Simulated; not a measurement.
# Two runs on Ni$_{3}$Si

System: Ni$_{3}$Si (P4mm, 4 atoms in the cell).
Method of run 1: DFT PBEsol, scalar-relativistic, plane waves, PAW, no spin polarisation.

The structure derives from an entry of the Crystallography Open Database. Text and figures count atoms from 1; the logs count them from 0 in places.

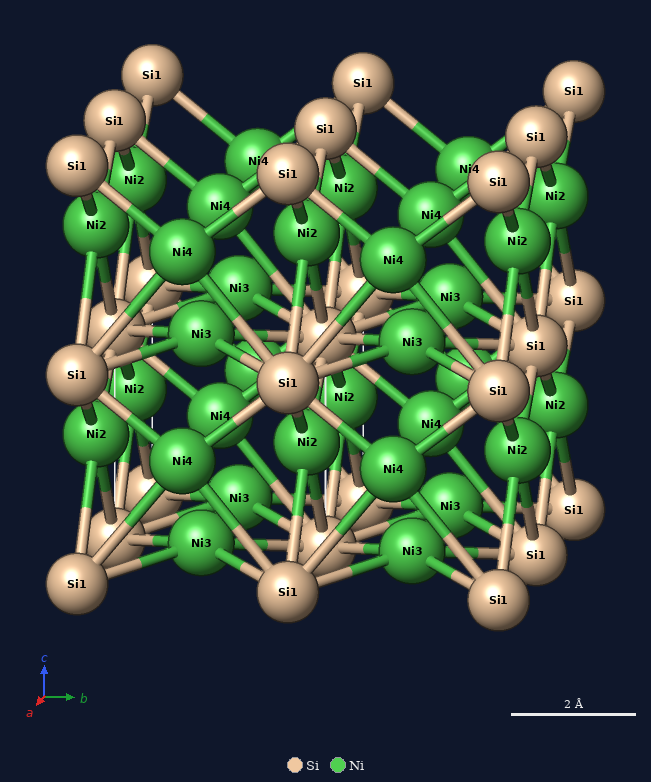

The input geometry (ball-and-stick view of the cell of the calculation, set on other vectors, repeated 2 × 2 × 2, seen slightly off an axis; atoms are numbered from 1 in the order of the input). An atom can appear more than once, as a periodic image.

**The input, run 1**
```yaml
crystal:
  lattice:
    - [3.4612457436, 0.0, 0.0]
    - [0.0, 3.4612457436, 0.0]
    - [0.0, 0.0, 3.4612457436]
  atoms:
    - { symbol: Si, position: [0.0, 0.0, 0.0] }
    - { symbol: Ni, position: [0.0, 0.6083424951, 0.5] }
    - { symbol: Ni, position: [0.5, 0.1083424951, 0.5] }
    - { symbol: Ni, position: [0.5, 0.6083424951, 0.0] }
basis:
  ecutwfc: 420
kpoints:
  mp_grid: { grid: [14, 14, 14] }
hamiltonian:
  xc: pbesol
scf:
  occupations: { method: gaussian, width: 0.15 }
output:
  forces: true
  stress: true
  eigenvalues: true
```

Launched with:
```bash
dft run input.yaml --threads 1 --pin off --max-ram 2560MiB --backend cpu --events-out ev --progress --plain --runs-dir out
```

Hardware: 1 thread of Intel Xeon @ 2.50GHz (Skylake/Cascade Lake), 32 GiB of memory available, shared host.

**Output, shortened to warnings, some set-up lines, iterations and results (run 1)**
```
Basis set: ecut = 420 eV, 799 PW (Γ), exchange–correlation on 48×48×48 points (8 copies of the dense FFT grid, shifted against one another)
Symmetry: 8 space group operations
k-points: 288 of 2744 (time reversal used)
Initial density: superposition of atomic densities (neutral atoms: chi_scale 0, normalization atom), corrected by the library's trained network
[...]
SCF iter   1: F=—  HF=-18038.079900 eV  |F-HF|=—  |Δ(HF+E_count)|=         —  Δρ=2.14e-2  dr2=9.57e-2  ethr=1.77e-3  ⟨swp⟩=5.3  Hψ=37491  notcnv=0
SCF iter   2: F=—  HF=-18038.061884 eV  |F-HF|=—  |Δ(HF+E_count)|=   1.80e-2  Δρ=4.93e-3  dr2=5.42e-3  ethr=1.65e-4  ⟨swp⟩=2.5  Hψ=20249  notcnv=0  defer=275
SCF iter   3: F=—  HF=-18038.060702 eV  |F-HF|=—  |Δ(HF+E_count)|=   1.18e-3  Δρ=1.63e-3  dr2=8.12e-4  ethr=9.35e-6  ⟨swp⟩=1.6  Hψ=11239  notcnv=0  defer=275
SCF iter   4: F=—  HF=-18038.060403 eV  |F-HF|=—  |Δ(HF+E_count)|=   2.99e-4  Δρ=4.22e-4  dr2=9.55e-5  ethr=1.40e-6  ⟨swp⟩=2.0  Hψ=13772  notcnv=0  defer=275
SCF iter   5: F=—  HF=-18038.060354 eV  |F-HF|=—  |Δ(HF+E_count)|=   4.95e-5  Δρ=1.08e-4  dr2=7.98e-6  ethr=1.65e-7  ⟨swp⟩=2.1  Hψ=12259  notcnv=0  defer=275
SCF iter   6: F=—  HF=-18038.060352 eV  |F-HF|=—  |Δ(HF+E_count)|=   1.54e-6  Δρ=3.92e-5  dr2=4.97e-7  ethr=1.38e-8  ⟨swp⟩=2.1  Hψ=14578  notcnv=0  defer=275
SCF iter   7: F=-18038.060352 eV  HF=-18038.060352 eV  |F-HF|=8.18e-8  |Δ(HF+E_count)|=   1.96e-8  Δρ=1.69e-5  dr2=8.02e-8  ethr=1.72e-10  ⟨swp⟩=8.2  Hψ=45616  notcnv=0
SCF 1 converged in 7 iterations: F = -18038.060352 eV  dr2 = 8.02e-8
SCF converged after 7 iterations
Free energy (F): -18038.060352 eV
Harris-Foulkes:  -18038.060352 eV  (|F-HF|=8.18e-8)
Internal energy: -18038.043102 eV  (E = F + TS)
E sigma→0 (E₀):  -18038.051727 eV
Entropy (-TS):   -0.017250 eV (-4.312 meV/atom)
Fermi energy:    18.182243 eV
--- Per-component energies (eV) ---
  E_band       = -810.306592
  E_kinetic    = 903.209189
  E_local      = -11488.176167  (includes V_loc(G=0)·N_el)
  E_nonlocal   = 1935.141193
  E_hartree    = 4899.111206
  E_xc         = -314.213777
  E_vxc        = -382.891302  (∫ρ·V_xc dr)
  E_paw        = -5285.229744  (= ΣΔE_a)
  E_vpaw       = -1575.812883  (= ΣTr[D̂ρ^β])
  E_aug_tail   = 0.001423  (compensation charges beyond the density's cutoff)
  E_ewald      = -8688.509851
  E_core_change = 0.623427  (= ΣΔE_core)
  E_smearing   = -0.017250  (= −TS)
  E_closure    = 0.000000  (closes the sum)
  Σ components = -18038.060352   (vs F -18038.060352, Δ=0.00e0)
--- Forces (eV/Å), atoms counted from 1 ---
  atom   1  Si     0.00000000     2.85949313     0.00000000
  atom   2  Ni     0.00000000    -1.48215497     0.00000000
  atom   3  Ni    -0.00000000     0.10488278     0.00000000
  atom   4  Ni    -0.00000000    -1.48215497     0.00000000
  max |Σ_I F_I| component: 6.60e-5 eV/Å
--- Stress (GPa, compression-positive) ---
        7.643858      -0.000000       0.000000
       -0.000000       9.125624       0.000000
        0.000000       0.000000       7.643858
  P = ⅓ Tr σ = 8.1378 GPa (81.378 kbar)
```

The input of run 2 differs as follows (lines with − go, lines with + come):
```diff
-    - { symbol: Ni, position: [0.0, 0.6083424951, 0.5] }
-    - { symbol: Ni, position: [0.5, 0.1083424951, 0.5] }
-    - { symbol: Ni, position: [0.5, 0.6083424951, 0.0] }
+    - { symbol: Ni, position: [0.0, 0.5541712475, 0.5] }
+    - { symbol: Ni, position: [0.5, 0.0541712475, 0.5] }
+    - { symbol: Ni, position: [0.5, 0.5541712475, 0.0] }
```

Predict how the results change.

With the same functional and potentials, run 2 lies 93.1 meV per atom lower. The pressure goes from 8.14 to 2.00 GPa. The largest force goes from 2.859 to 1.210 eV/Å. The number of SCF iterations is the same.

**Output, shortened to warnings, some set-up lines, iterations and results (run 2)**
```
Basis set: ecut = 420 eV, 799 PW (Γ), exchange–correlation on 48×48×48 points (8 copies of the dense FFT grid, shifted against one another)
Symmetry: 8 space group operations
k-points: 288 of 2744 (time reversal used)
Initial density: superposition of atomic densities (neutral atoms: chi_scale 0, normalization atom), corrected by the library's trained network
[...]
SCF iter   1: F=—  HF=-18038.452553 eV  |F-HF|=—  |Δ(HF+E_count)|=         —  Δρ=2.14e-2  dr2=9.61e-2  ethr=1.77e-3  ⟨swp⟩=5.1  Hψ=35873  notcnv=0
SCF iter   2: F=—  HF=-18038.434444 eV  |F-HF|=—  |Δ(HF+E_count)|=   1.81e-2  Δρ=4.95e-3  dr2=5.87e-3  ethr=1.66e-4  ⟨swp⟩=2.3  Hψ=19503  notcnv=0  defer=227
SCF iter   3: F=—  HF=-18038.433113 eV  |F-HF|=—  |Δ(HF+E_count)|=   1.33e-3  Δρ=1.65e-3  dr2=9.90e-4  ethr=1.01e-5  ⟨swp⟩=1.8  Hψ=11965  notcnv=0  defer=227
SCF iter   4: F=—  HF=-18038.432732 eV  |F-HF|=—  |Δ(HF+E_count)|=   3.80e-4  Δρ=4.71e-4  dr2=1.30e-4  ethr=1.71e-6  ⟨swp⟩=2.0  Hψ=13568  notcnv=0  defer=227
SCF iter   5: F=—  HF=-18038.432707 eV  |F-HF|=—  |Δ(HF+E_count)|=   2.51e-5  Δρ=8.62e-5  dr2=6.91e-6  ethr=2.23e-7  ⟨swp⟩=2.0  Hψ=12507  notcnv=0  defer=227
SCF iter   6: F=—  HF=-18038.432665 eV  |F-HF|=—  |Δ(HF+E_count)|=   4.26e-5  Δρ=3.03e-5  dr2=2.08e-7  ethr=1.19e-8  ⟨swp⟩=2.0  Hψ=14838  notcnv=0  defer=227
SCF iter   7: F=-18038.432665 eV  HF=-18038.432665 eV  |F-HF|=1.09e-8  |Δ(HF+E_count)|=   5.41e-9  Δρ=7.74e-6  dr2=1.75e-8  ethr=1.72e-10  ⟨swp⟩=7.5  Hψ=43481  notcnv=0
SCF 1 converged in 7 iterations: F = -18038.432665 eV  dr2 = 1.75e-8
SCF converged after 7 iterations
Free energy (F): -18038.432665 eV
Harris-Foulkes:  -18038.432665 eV  (|F-HF|=1.09e-8)
Internal energy: -18038.412801 eV  (E = F + TS)
E sigma→0 (E₀):  -18038.422733 eV
Entropy (-TS):   -0.019863 eV (-4.966 meV/atom)
Fermi energy:    18.216884 eV
--- Per-component energies (eV) ---
  E_band       = -807.033166
  E_kinetic    = 900.951958
  E_local      = -11457.038089  (includes V_loc(G=0)·N_el)
  E_nonlocal   = 1933.884633
  E_hartree    = 4885.915264
  E_xc         = -313.643258
  E_vxc        = -382.178280  (∫ρ·V_xc dr)
  E_paw        = -5284.453543  (= ΣΔE_a)
  E_vpaw       = -1574.484390  (= ΣTr[D̂ρ^β])
  E_aug_tail   = 0.001465  (compensation charges beyond the density's cutoff)
  E_ewald      = -8704.654657
  E_core_change = 0.623427  (= ΣΔE_core)
  E_smearing   = -0.019863  (= −TS)
  E_closure    = 0.000000  (closes the sum)
  Σ components = -18038.432665   (vs F -18038.432665, Δ=0.00e0)
--- Forces (eV/Å), atoms counted from 1 ---
  atom   1  Si     0.00000000     1.21036740     0.00000000
  atom   2  Ni     0.00000000    -0.64544576     0.00000000
  atom   3  Ni     0.00000000     0.08055059     0.00000000
  atom   4  Ni    -0.00000000    -0.64544576     0.00000000
  max |Σ_I F_I| component: 2.65e-5 eV/Å
--- Stress (GPa, compression-positive) ---
        1.766229      -0.000000       0.000000
       -0.000000       2.459725       0.000000
        0.000000       0.000000       1.766229
  P = ⅓ Tr σ = 1.9974 GPa (19.974 kbar)
```

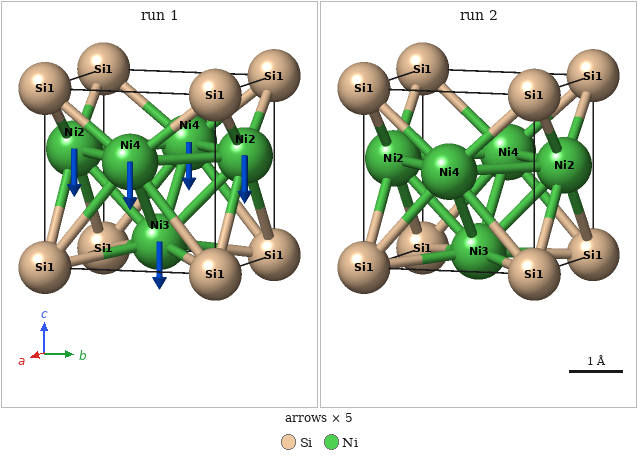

The two input geometries at one scale (ball-and-stick view of the cell of the calculation, set on other vectors, seen slightly off an axis). The blue arrows on the first give the shifts of the atoms relative to the cell, magnified 5 times. The largest moves, 0.19 Å, are those of Ni2, Ni3 and Ni4. Si stays in place. The cell doesn't change. Among the contacts that change: Si1–Ni2 2.726 → 2.583 Å, Si1–Ni3 2.476 → 2.455 Å.

**The two runs side by side**

| quantity | run 1 | run 2 |
| --- | --- | --- |
| outcome | converged | converged |
| free energy per atom (eV) | −4509.5151 | −4509.6082 |
| energy per atom, smearing taken to zero (eV) | −4509.5129 | −4509.6057 |
| gap on the mesh (eV) | 0.00 | 0.00 |
| pressure (GPa) | 8.14 | 2.00 |
| largest force (eV/Å) | 2.859 | 1.210 |
| SCF iterations | 7 | 7 |
| irreducible k-points | 288 | 288 |
| plane waves at Γ | 799 | 799 |
| wall time (shared host) | 34 s | 30 s |

For both runs: The run has no spin polarisation, so a magnetic state may lie lower. For run 1: The cell is under a pressure of 8.1 GPa at this level, so it is not at its volume of zero pressure.
